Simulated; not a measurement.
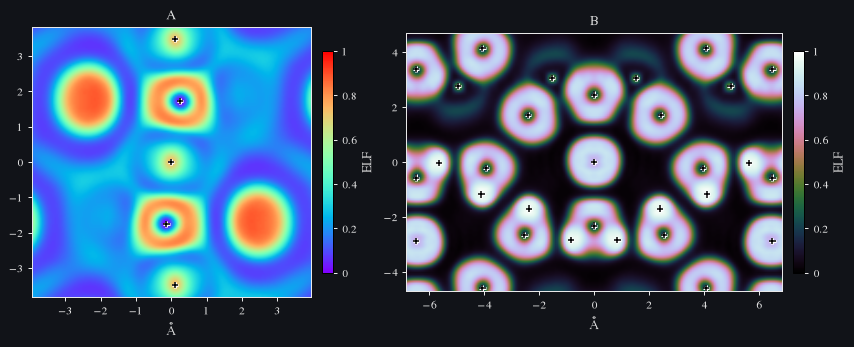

The electron localisation function of 2 systems, each on a plane through atoms (crosses mark nuclei in the plane).

These are results of an electronic-structure code, DFT LDA, scalar-relativistic, plane waves, PAW, not measurements.

System 1: CaAl2Si2H4O10, the (110) plane of the calculation cell. Space group Cmcm.

System 2: Ba2Ni3N2, the (010) plane of the conventional cell. Space group Aea2; a cell that goes back to a database of computed crystals (as listed there, or changed since), not necessarily the ambient phase; computed without spin polarisation.

> Which map belongs to which system?

Panel A is system 2, Ba2Ni3N2: the plane holds Ni and N. Ni–N (1.76 Å): the ELF peaks at about 0.80 in the valence shell of N, 0.6 Å from its nucleus, and is about 0.30 at the midpoint. Panel B is system 1, CaAl2Si2H4O10: the plane holds Ca, Si, H and O. O–H (0.99 Å): the ELF climbs to about 1 towards the hydrogen, as it does in any bond to H (a covalent bond by its length).

Wall time of the runs: LDA single point (14 atoms), 3.2 min; LDA cell relaxation (38 atoms), 3.5 min. They ran on 8 threads of Intel Xeon at 2.5 GHz (Skylake/Cascade Lake). This isn't a like-for-like benchmark. The hosts were shared, and the program was a development build.
